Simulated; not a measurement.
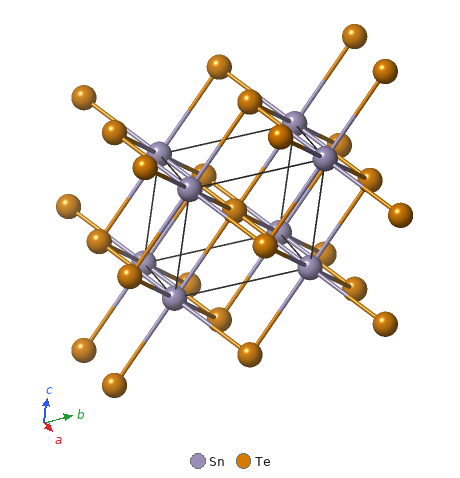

Drawn in the ball-and-stick manner and seen slightly off an axis. Atoms at the boundary of the simulation cell (the box) are drawn once for each face, edge or corner they touch. A few atoms beyond the faces are included.

```xyz
2
Lattice="0.0000 3.2065 3.2065 3.2065 0.0000 3.2065 3.2065 3.2065 0.0000" Properties=species:S:1:pos:R:3 pbc="T T T"
Sn    0.0000    3.2065    3.2065
Te    3.2065    3.2065    3.2065
```

Method used: DFT r2SCAN, scalar-relativistic, plane waves, PAW. It ran with an energy cutoff of 500 eV, k-grid 10×10×10, Gaussian smearing of 0.01 eV, no spin polarisation.

> What does a Bader analysis give?

Sn +0.70 e; Te -0.70 e.

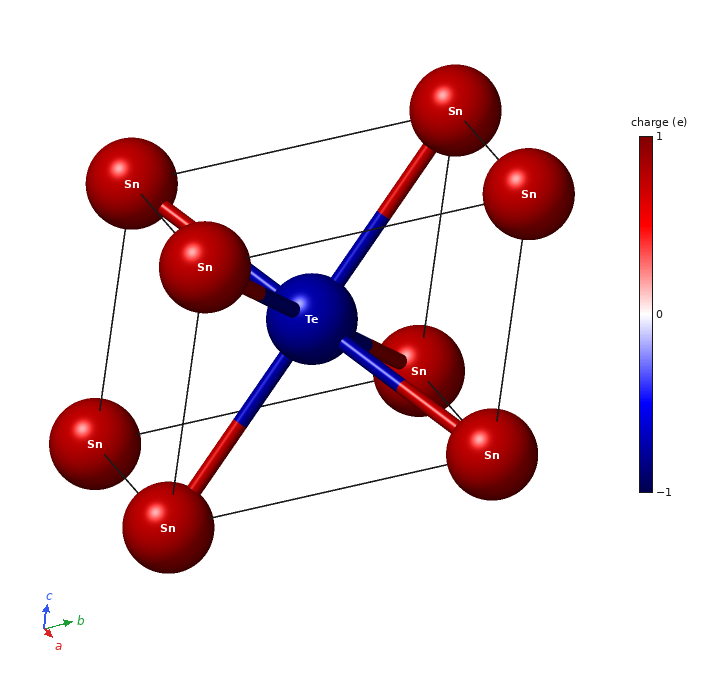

The atoms coloured by those charges.

The starting point was a structure as deposited in the Crystallography Open Database. Earlier steps of the study may have refined or changed the cell and positions. It was run through an electronic-structure code as a DFT input.

Run time: a run of the r2SCAN single point behind this (2 atoms in its input) took 34 s of wall time on one thread of Arm Neoverse V2. The command was `dft run input.yaml --threads 1 --pin off --max-ram 2560MiB --backend cpu --events-out ev --progress --plain --runs-dir out`. The host was shared, so the time is rough. The program was a development build.
